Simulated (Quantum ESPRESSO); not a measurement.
# Energy of GeSe along an even scaling of the cell

System: GeSe (Pnma, 8 atoms in the cell).
Method: Kohn-Sham DFT of a periodic cell, PBE, GBRV 1.5 PBE, no spin polarisation (Quantum ESPRESSO 7.5).

The 7 runs differ only in the geometry, by an even scaling of the cell at fixed fractional positions. The structure derives from an entry of the Crystallography Open Database.

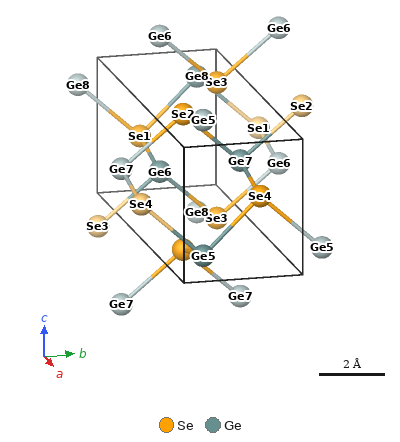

Figure 1. The structure of run 4 (ball-and-stick view of the cell of the calculation, seen slightly off an axis; neighbours outside the cell are drawn fainter; atoms are numbered from 1 in the order of the input).

**Input of run 4**
```
&CONTROL
  calculation = 'scf'
  prefix = 'pwscf'
  outdir = './tmp'
  pseudo_dir = './pseudo'
  tprnfor = .true.
  tstress = .true.
  disk_io = 'nowf'
/
&SYSTEM
  ibrav = 0
  nat = 8
  ntyp = 2
  ecutwfc = 45
  ecutrho = 360
  nbnd = 52
  occupations = 'smearing'
  smearing = 'fd'
  degauss = 0.00367493
/
&ELECTRONS
  conv_thr = 1.6d-09
  electron_maxstep = 120
  mixing_beta = 0.5
/
ATOMIC_SPECIES
Se    78.9710 se_pbe_v1.uspp.F.UPF
Ge    72.6300 ge_pbe_v1.4.uspp.F.UPF
CELL_PARAMETERS angstrom
  10.7900000000    0.0000000000    0.0000000000
   0.0000000000    3.8200000000    0.0000000000
   0.0000000000    0.0000000000    4.3800000000
ATOMIC_POSITIONS crystal
Se     0.1480000000    0.2500000000    0.5030000000
Se     0.6480000000    0.2500000000    0.9970000000
Se     0.3520000000    0.7500000000    0.0030000000
Se     0.8520000000    0.7500000000    0.4970000000
Ge     0.8790000000    0.2500000000    0.1060000000
Ge     0.3790000000    0.2500000000    0.3940000000
Ge     0.6210000000    0.7500000000    0.6060000000
Ge     0.1210000000    0.7500000000    0.8940000000
K_POINTS automatic
3 6 5 0 0 0
```

Command:
```bash
OMP_NUM_THREADS=1 mpirun -n 2 pw.x -nk 2 -in pw.in > pw.out
```

Run 3 differs from it as follows:
```diff
-  10.7900000000    0.0000000000    0.0000000000
-   0.0000000000    3.8200000000    0.0000000000
-   0.0000000000    0.0000000000    4.3800000000
+  10.7175817106    0.0000000000    0.0000000000
+   0.0000000000    3.7943616436    0.0000000000
+   0.0000000000    0.0000000000    4.3506031411
```

**Results, with one run withheld**

```csv
run,volume per atom (Å³),"free energy per atom, from the lowest run given (meV)",pressure (GPa),gap on the mesh (eV)
1,21.213,57.55,7.79,0.59
2,21.664,37.81,6.07,0.64
3,22.115,?,?,?
4,22.567,11.72,3.11,0.73
5,23.018,4.51,1.85,0.76
6,23.469,0.72,0.70,0.80
7,23.921,0.00,−0.34,0.83
```

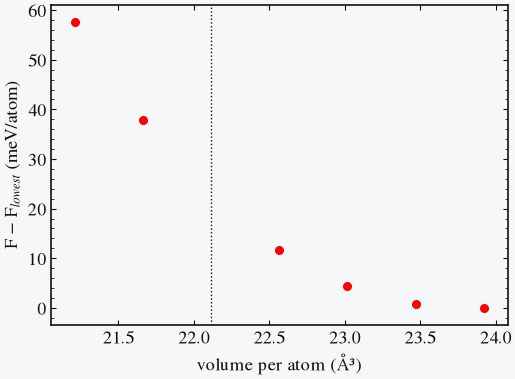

Figure 2. Free energy per atom of the runs given; the dotted line marks run 3.

What should run 3 give?

A cubic polynomial in V^(−2/3) (the Birch–Murnaghan form), fitted to the 6 runs given, misses them by at most 0.01 meV per atom. With x = V^(−2/3) − 0.12507 Å⁻², it reads F = 10.899 + 5210.5 x + 6.2031e+05 x² + 6.794e+05 x³ (meV per atom). At run 3 it gives 22.69 meV per atom, and the run itself gives 22.68. The slope of the fit gives a pressure −dF/dV of 4.61 GPa there, and the run prints 4.52 GPa. The two needn't agree exactly: the fit is approximate, and the printed stress carries an error of its own. The fit has its minimum at 23.806 Å³ per atom, where V d²F/dV² gives 53.4 GPa. Cell shape and fractional positions are held, so this is the stiffness under even scaling; the relaxed bulk modulus wasn't computed and can be far lower in a crystal of layers, chains or molecules like this one. The gap on the mesh goes, without turning, from 0.59 eV in run 1 to 0.83 eV in run 7; run 3 has 0.69 eV. These are gaps of this functional on this mesh, which can miss the band edges; they aren't the measured gap.

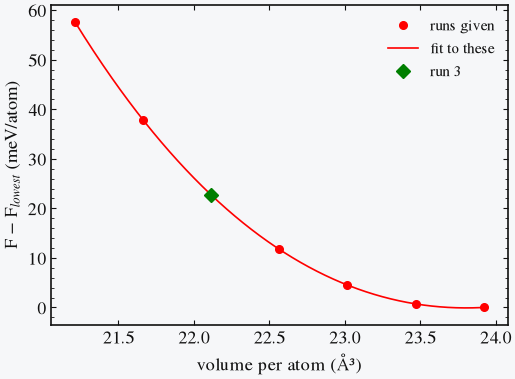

Figure 3. The fit and the withheld run.

**Some lines of the output (run 3)**
```
[...]
     number of k points=    24  Fermi-Dirac smearing, width (Ry)=  0.0037
     total energy              =   -1029.10940283 Ry
     total energy              =   -1029.12624401 Ry
     total energy              =   -1029.12898979 Ry
     total energy              =   -1029.12926420 Ry
     total energy              =   -1029.12937798 Ry
     total energy              =   -1029.12938142 Ry
     total energy              =   -1029.12938213 Ry
     total energy              =   -1029.12938215 Ry
     the Fermi energy is     8.1520 ev
!    total energy              =   -1029.12938215 Ry
     The total energy is F=E-TS. E is the sum of the following terms:
     Computing stress (Cartesian axis) and pressure
          total   stress  (Ry/bohr**3)                   (kbar)     P=       45.16
```

Timing: 7 timed runs behind this (PBE single point; inputs of 8 atoms) needed 1.7 to 1.9 min of wall time each (median 1.8 min), on 2 MPI ranks of Intel Xeon Platinum 8259CL (Skylake/Cascade Lake). The hosts were shared with other jobs, which can slow a run.
